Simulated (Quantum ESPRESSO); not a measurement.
**Bi₂Te₃: band-structure run**

System: Bi₂Te₃ (R-3m, 5 atoms in the cell).
Method: Kohn-Sham DFT of a periodic cell, PBE, SSSP 1.3 efficiency PBE (Quantum ESPRESSO 7.5).

The structure derives from an entry of the Crystallography Open Database. The run did not end well.

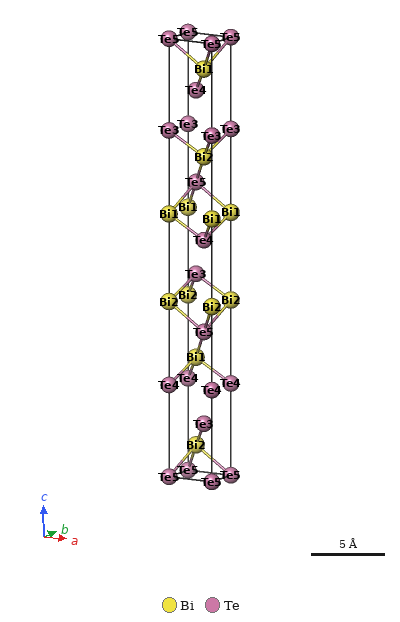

*The structure (ball-and-stick view of the cell 3 times as large as that of the calculation, set on its symmetry axes, seen slightly off an axis; atoms are numbered from 1 in the order of the input).*

Near neighbours in the crystal (not all of them lie inside the picture): Bi has 6 Te at 3.07 to 3.25 Å; Te has 3 Bi at 3.07 Å; Te has 6 Bi at 3.25 Å.

### Input
```
&CONTROL
  calculation = 'scf'
  prefix = 'pwscf'
  outdir = './tmp'
  pseudo_dir = './pseudo'
  tprnfor = .true.
  tstress = .true.
  disk_io = 'low'
/
&SYSTEM
  ibrav = 0
  celldm(1) = 8
  nat = 5
  ntyp = 2
  ecutwfc = 55
  ecutrho = 440
  nbnd = 33
  occupations = 'smearing'
  smearing = 'fd'
  degauss = 0.00367493
/
&ELECTRONS
  conv_thr = 1d-09
  electron_maxstep = 120
  mixing_beta = 0.5
/
ATOMIC_SPECIES
Bi   208.9804 Bi_pbe_v1.uspp.F.UPF
Te   127.6000 Te_pbe_v1.uspp.F.UPF
CELL_PARAMETERS alat
  0.5180211739130   0.2990796641969   2.4012907342875
 -0.5180211739130   0.2990796641969   2.4012907342875
  0.0000000000000  -0.5981593284173   2.4012907342875
ATOMIC_POSITIONS crystal
Bi     0.6000000000    0.6000000000    0.6000000000
Bi     0.4000000000    0.4000000000    0.4000000000
Te     0.7905000000    0.7905000000    0.7905000000
Te     0.2095000000    0.2095000000    0.2095000000
Te     0.0000000000    0.0000000000    0.0000000000
K_POINTS automatic
7 7 7 0 0 0
```

Run as:
```bash
OMP_NUM_THREADS=1 mpirun -n 2 pw.x -nk 2 -in pw.in > pw.out
```

### Output
```
This program is part of the open-source Quantum ESPRESSO suite
     for quantum simulation of materials; please cite
         "P. Giannozzi et al., J. Phys.:Condens. Matter 21 395502 (2009);
         "P. Giannozzi et al., J. Phys.:Condens. Matter 29 465901 (2017);
         "P. Giannozzi et al., J. Chem. Phys. 152 154105 (2020);
          URL
     in publications or presentations arising from this work. More details at

     Message from routine setup:
     using ibrav=0 with symmetry is DISCOURAGED, use correct ibrav instead

     K-points division:     npool     =       2
     Subspace diagonalization in iterative solution of the eigenvalue problem:
     a serial algorithm will be used

     G-vector sticks info
     --------------------
     sticks:   dense  smooth     PW     G-vecs:    dense   smooth      PW
     Sum        5623    2813    845               178095    63025   10531

     Using Slab Decomposition

     bravais-lattice index     =            0
     lattice parameter (alat)  =       8.0000  a.u.
     unit-cell volume          =    1142.8793 (a.u.)^3
     number of atoms/cell      =            5
     number of atomic types    =            2
     number of electrons       =        48.00
     number of Kohn-Sham states=           33
     kinetic-energy cutoff     =      55.0000  Ry
     charge density cutoff     =     440.0000  Ry
     scf convergence threshold =      1.0E-09
     mixing beta               =       0.5000
     number of iterations used =            8  plain     mixing
     Exchange-correlation= SLA  PW   PBE  PBE
                           (   1   4   3   4   0   0   0)

     celldm(1)=   8.000000  celldm(2)=   0.000000  celldm(3)=   0.000000
     celldm(4)=   0.000000  celldm(5)=   0.000000  celldm(6)=   0.000000

     crystal axes: (cart. coord. in units of alat)
               a(1) = (   0.518021   0.299080   2.401291 )
               a(2) = (  -0.518021   0.299080   2.401291 )
               a(3) = (   0.000000  -0.598159   2.401291 )

     reciprocal axes: (cart. coord. in units 2 pi/alat)
               b(1) = (  0.965212  0.557265  0.138814 )
               b(2) = ( -0.965212  0.557265  0.138814 )
               b(3) = (  0.000000 -1.114530  0.138814 )

     PseudoPot. # 1 for Bi read from file:
     Bi_pbe_v1.uspp.F.UPF
     Pseudo is Ultrasoft + core correction, Zval = 15.0
     Generated by new atomic code, or converted to UPF format
     Using radial grid of  899 points,  6 beta functions with:
                l(1) =   0
                l(2) =   0
                l(3) =   1
                l(4) =   1
                l(5) =   2
                l(6) =   2
     Q(r) pseudized with  6 coefficients,  rinner =    1.000   1.000   1.000
                                                       1.000   1.000

     PseudoPot. # 2 for Te read from file:
     Te_pbe_v1.uspp.F.UPF
     Pseudo is Ultrasoft + core correction, Zval =  6.0
     Generated by new atomic code, or converted to UPF format
     Using radial grid of  891 points,  5 beta functions with:
                l(1) =   0
                l(2) =   0
                l(3) =   1
                l(4) =   1
                l(5) =   2
     Q(r) pseudized with  6 coefficients,  rinner =    1.800   1.800   1.800
                                                       1.800   1.800

     atomic species   valence    mass     pseudopotential
     Bi               15.00   208.98040     Bi( 1.00)
     Te                6.00   127.60000     Te( 1.00)

     12 Sym. Ops., with inversion, found

   Cartesian axes

     site n.     atom                  positions (alat units)
         1        Bi     tau(   1) = (   0.0000000  -0.0000000   4.3223233  )
         2        Bi     tau(   2) = (  -0.0000000  -0.0000000   2.8815489  )
         3        Te     tau(   3) = (  -0.0000000  -0.0000000   5.6946610  )
         4        Te     tau(   4) = (   0.0000000  -0.0000000   1.5092112  )
         5        Te     tau(   5) = (   0.0000000   0.0000000   0.0000000  )

     number of k points=    44  Fermi-Dirac smearing, width (Ry)=  0.0037
                       cart. coord. in units 2pi/alat
        k(    1) = (   0.0000000   0.0000000   0.0000000), wk =   0.0058309
        k(    2) = (   0.0000000  -0.1592186   0.0198306), wk =   0.0349854
        k(    3) = (   0.0000000  -0.3184372   0.0396612), wk =   0.0349854
        k(    4) = (   0.0000000  -0.4776558   0.0594918), wk =   0.0349854
        k(    5) = (  -0.1378874  -0.0796093   0.0396612), wk =   0.0349854
        k(    6) = (  -0.1378874  -0.2388279   0.0594918), wk =   0.0699708
        k(    7) = (  -0.1378874  -0.3980465   0.0793224), wk =   0.0699708
        k(    8) = (  -0.1378874   0.5572651  -0.0396612), wk =   0.0699708
        k(    9) = (  -0.1378874   0.3980465  -0.0198306), wk =   0.0699708
        k(   10) = (  -0.1378874   0.2388279   0.0000000), wk =   0.0349854
        k(   11) = (  -0.2757747  -0.1592186   0.0793224), wk =   0.0349854
        k(   12) = (  -0.2757747  -0.3184372   0.0991530), wk =   0.0699708
        k(   13) = (  -0.2757747   0.6368744  -0.0198306), wk =   0.0699708
        k(   14) = (  -0.2757747   0.4776558   0.0000000), wk =   0.0349854
        k(   15) = (  -0.4136621  -0.2388279   0.1189836), wk =   0.0349854
        k(   16) = (  -0.4136621   0.7164837   0.0000000), wk =   0.0349854
        k(   17) = (   0.0000000   0.0000000   0.0594918), wk =   0.0116618
        k(   18) = (   0.0000000  -0.1592186   0.0793224), wk =   0.0349854
        k(   19) = (   0.0000000  -0.3184372   0.0991530), wk =   0.0349854
        k(   20) = (   0.0000000   0.6368744  -0.0198306), wk =   0.0349854
        k(   21) = (   0.0000000   0.4776558   0.0000000), wk =   0.0349854
        k(   22) = (   0.0000000   0.3184372   0.0198306), wk =   0.0349854
        k(   23) = (  -0.1378874  -0.0796093   0.0991530), wk =   0.0349854
        k(   24) = (  -0.1378874  -0.2388279   0.1189836), wk =   0.0699708
        k(   25) = (  -0.1378874   0.7164837   0.0000000), wk =   0.0699708
        k(   26) = (  -0.1378874   0.5572651   0.0198306), wk =   0.0699708
        k(   27) = (  -0.1378874   0.3980465   0.0396612), wk =   0.0699708
        k(   28) = (  -0.2757747  -0.1592186   0.1388142), wk =   0.0349854
        k(   29) = (  -0.2757747   0.7960930   0.0198306), wk =   0.0699708
        k(   30) = (  -0.2757747   0.6368744   0.0396612), wk =   0.0699708
        k(   31) = (  -0.2757747   0.4776558   0.0594918), wk =   0.0699708
        k(   32) = (   0.5515494   0.3184372  -0.0991530), wk =   0.0349854
        k(   33) = (   0.5515494   0.1592186  -0.0793224), wk =   0.0699708
        k(   34) = (   0.4136621   0.2388279  -0.0594918), wk =   0.0349854
        k(   35) = (   0.0000000   0.0000000   0.1189836), wk =   0.0116618
        k(   36) = (   0.0000000  -0.1592186   0.1388142), wk =   0.0349854
        k(   37) = (   0.0000000   0.7960930   0.0198306), wk =   0.0349854
        k(   38) = (   0.0000000   0.6368744   0.0396612), wk =   0.0349854
        k(   39) = (  -0.1378874  -0.0796093   0.1586448), wk =   0.0349854
        k(   40) = (  -0.1378874   0.8757023   0.0396612), wk =   0.0699708
        k(   41) = (  -0.1378874   0.7164837   0.0594918), wk =   0.0699708
        k(   42) = (   0.6894368   0.3980465  -0.0793224), wk =   0.0349854
        k(   43) = (   0.0000000   0.0000000   0.1784754), wk =   0.0116618
        k(   44) = (   0.0000000   0.9553116   0.0594918), wk =   0.0349854

     Dense  grid:   178095 G-vectors     FFT dimensions: ( 135, 135, 135)

     Smooth grid:    63025 G-vectors     FFT dimensions: (  96,  96,  96)

     Initial potential from superposition of free atoms

     starting charge      45.9993, renormalised to      48.0000

     negative rho (up, down):  8.599E-02 0.000E+00
     Starting wfcs are   30 randomized atomic wfcs +    3 random wfcs

     Self-consistent Calculation

     iteration #  1     ecut=    55.00 Ry     beta= 0.50
     Davidson diagonalization with overlap
     ethr =  1.00E-02,  avg # of iterations =  6.8

     negative rho (up, down):  8.096E-02 0.000E+00

     total energy              =    -449.84598973 Ry
     estimated scf accuracy    <       0.95178538 Ry

     iteration #  2     ecut=    55.00 Ry     beta= 0.50
     Davidson diagonalization with overlap
     ethr =  1.98E-03,  avg # of iterations =  3.2

     negative rho (up, down):  8.132E-02 0.000E+00

     total energy              =    -449.78156758 Ry
     estimated scf accuracy    <       1.43206171 Ry

     iteration #  3     ecut=    55.00 Ry     beta= 0.50
     Davidson diagonalization with overlap
     ethr =  1.98E-03,  avg # of iterations =  2.6

     negative rho (up, down):  8.273E-02 0.000E+00

     total energy              =    -450.01076792 Ry
     estimated scf accuracy    <       1.10220999 Ry

     iteration #  4     ecut=    55.00 Ry     beta= 0.50
     Davidson diagonalization with overlap
     ethr =  1.98E-03,  avg # of iterations =  1.0
```

### Outcome

- outcome: stopped at the time limit
- space group (tolerance 0.01 Å): R-3m (166)
- hardware: 2 threads of Arm Neoverse V1, 24 GiB of memory available, shared host
- wall time: 4 min
- peak memory: 0.5 GiB

### What went wrong

The run was cut off by its time limit, so the output is incomplete. Notes on the run: negative rho.
